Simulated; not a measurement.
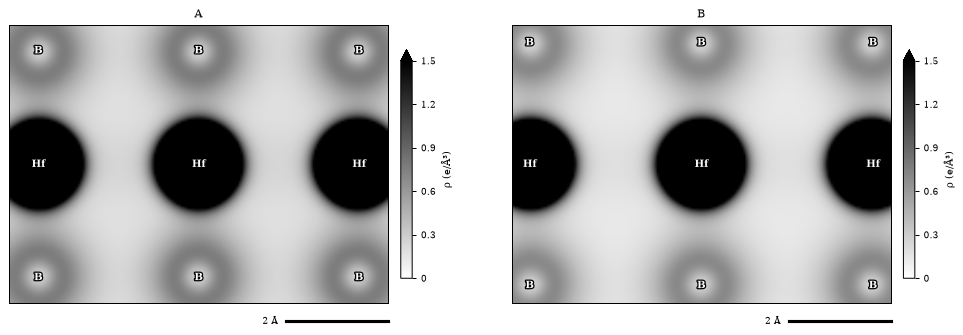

HfB. The valence electron density of two cells that differ in size, on the (101̄) plane of each (indices in the axes of the calculation cell), at one length scale and on one colour scale; one has 11.0 and the other 13.5 Å³ an atom.

Space group Fm-3m; computed without spin polarisation.

Level of theory: DFT PBEsol, scalar-relativistic, plane waves, PAW.

In a PAW calculation such maps are meaningful between the atoms, not at the nuclei.

### Which is the denser cell? Describe the effect of the change.

Panel A is the smaller cell, by 18 % in volume. From the larger cell to the smaller, the shortest Hf–B contact goes from 2.38 to 2.22 Å, and the density at its midpoint from 0.44 to 0.61 e/Å³; the pressure goes from 3.0 to 60 GPa.

Cost: two timed runs behind this (inputs of 2 atoms) took 16 s of wall time each, on one thread of Arm Neoverse V2. The hosts were shared, and the program was a development build.
